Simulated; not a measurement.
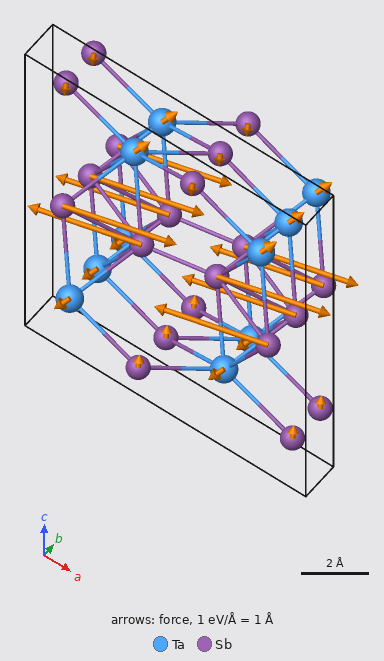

Starting geometry of a crystal of TaSb₂ (a generated structure, set up in C2/m) (coarse preliminary run) with the computed forces as orange arrows. A ball-and-stick model of the conventional cell (2 times the calculation's cell), repeated 1 × 2 × 1 with one cell outlined, seen slightly off an axis. Lengths and directions refer to the drawn axes.

Case: Nb → Ta, P → Sb on all its sites, cell and atoms relaxed.

These are results of an electronic-structure code, DFT PBE, scalar-relativistic, plane waves, PAW, not measurements.

The input:
```yaml
crystal:
  lattice:
    - [4.9869551984, -1.8416677479, 0.0070134991]
    - [4.9869551984, 1.8416677479, 0.0070134991]
    - [-4.1216744795, 0.0, 7.4209694974]
  atoms:
    - { symbol: Ta, position: [0.8404092307, 0.8404092307, 0.7996352432] }
    - { symbol: Ta, position: [0.1595907693, 0.1595907693, 0.2003647568] }
    - { symbol: Sb, position: [0.5968822522, 0.5968822522, 0.8997961654] }
    - { symbol: Sb, position: [0.4031177478, 0.4031177478, 0.1002038346] }
    - { symbol: Sb, position: [0.1339083509, 0.1339083509, 0.5259732097] }
    - { symbol: Sb, position: [0.8660916491, 0.8660916491, 0.4740267903] }
basis:
  ecutwfc: 420
kpoints:
  mp_grid: { grid: [6, 6, 4] }
hamiltonian:
  xc: pbe
scf:
  occupations: { method: gaussian, width: 0.1 }
output:
  forces: true
  stress: true
  eigenvalues: true
relax:
  adjacent_minimum: "off"
  f_tol: 0.05
  max_steps: 60
  cell: { stress_tol: 0.5 }
```

Run as
```bash
dft run input.yaml --threads 1 --pin off --max-ram 2560MiB --backend cpu --events-out ev --progress --plain --runs-dir out
```

> What follows when this structure is relaxed?

It isn't relaxed: the largest force vector, on Sb atoms, is 3.69 eV/Å. The final displacements follow the starting forces only in part (cosine between the two patterns 0.79). The energy falls by 0.705 eV per cell of the calculation in 3 accepted moves (5 points after the start). The largest force component goes from 3.6 to 0.028 eV/Å. Pressure: 3.18 GPa at the start and 0.11 GPa at the end. The line search rejected the trial step at point 2 of the run, counted from 0. The SCF was repeated once at an unchanged geometry on a basis and grid sized afresh for the cell, which shifted the energy by 0.5 meV per cell of the calculation at most. The largest moves relative to the cell, 0.13 Å, are those of Sb5 and Sb6. Sb6 goes along [−2 0 −1]. Largest moves by element: Sb 0.13 Å, Ta 0.09 Å. The volume changes by +1.1 %, with a 9.974 → 10.343 Å (+3.7 %), b 3.683 → 3.692 Å (+0.2 %), c 8.489 → 8.388 Å (−1.2 %), β 119.0° → 120.5°. Near-neighbour distances that change, for instance: Sb5–Sb6 2.488 → 2.817 Å, Ta1–Ta2 3.349 → 3.117 Å, Sb3–Sb4 3.133 → 3.341 Å, Sb5–Sb6 (another image) 3.152 → 3.068 Å. Among the angles between lasting bonds that change: Ta2–Sb5–Sb6 114.5° → 110.7°, Ta1–Sb5–Sb6 101.4° → 104.8°, Sb6–Sb5–Sb6 140.7° → 137.8°. The space group stays C2/m (No. 12). Cost: 94 s on 1 thread of Intel(R) Xeon(R) Platinum 8375C CPU @ 2.90GHz (Ice Lake), on a shared host, peak memory 0.65 GiB.
